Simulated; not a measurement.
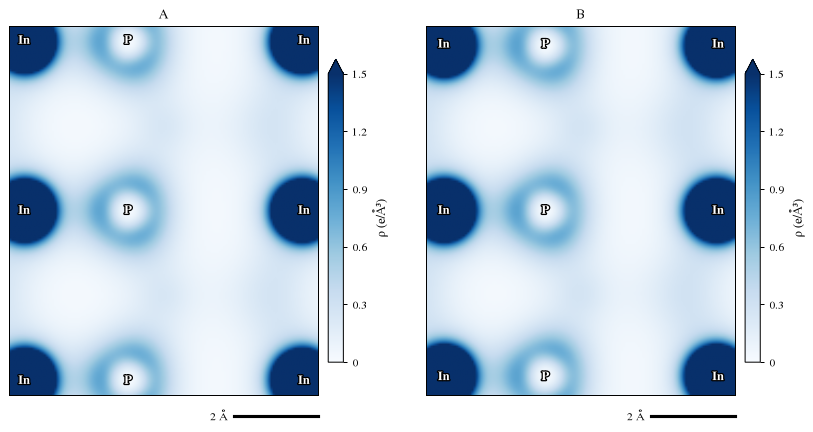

InP. The valence charge density (pseudo) of two cells that differ in size, on the (11̄0) plane of each (indices in the axes of the calculation cell), at one length scale and on one colour scale: A has 23.8 Å³ an atom and B 22.3.

Method: DFT PBE, scalar-relativistic, plane waves, PAW.

The larger cell:

```
CELL_PARAMETERS angstrom
4.05790 0.00000 0.00000
-2.02895 3.51425 0.00000
0.00000 0.00000 6.67558
ATOMIC_POSITIONS crystal
In 0.66667 0.33333 0.50059
In 0.33333 0.66667 0.00059
P 0.66667 0.33333 0.87441
P 0.33333 0.66667 0.37441
```

The smaller cell: a = 3.967 Å, b = 3.967 Å, c = 6.545 Å, α = 90.00°, β = 90.00°, γ = 120.00°.

Q: What does the compression do to the bonding and the properties?

A: From the larger cell to the smaller, one In–P contact goes from 2.50 to 2.44 Å, and the density at its midpoint from 0.49 to 0.53 e/Å³; the pressure goes from 8 to 15 GPa; the Kohn–Sham gap goes from 1.1 eV to 1.4 eV.

Two timed runs behind this (inputs of 4 atoms) took 1.9 min of wall time each, on one thread of Arm Neoverse N1. Launch command: `dft run input.yaml --threads 1 --pin off --max-ram 2560MiB --backend cpu --events-out ev --progress --plain --runs-dir out`. The hosts were shared, so the times are rough. The program was a development build.
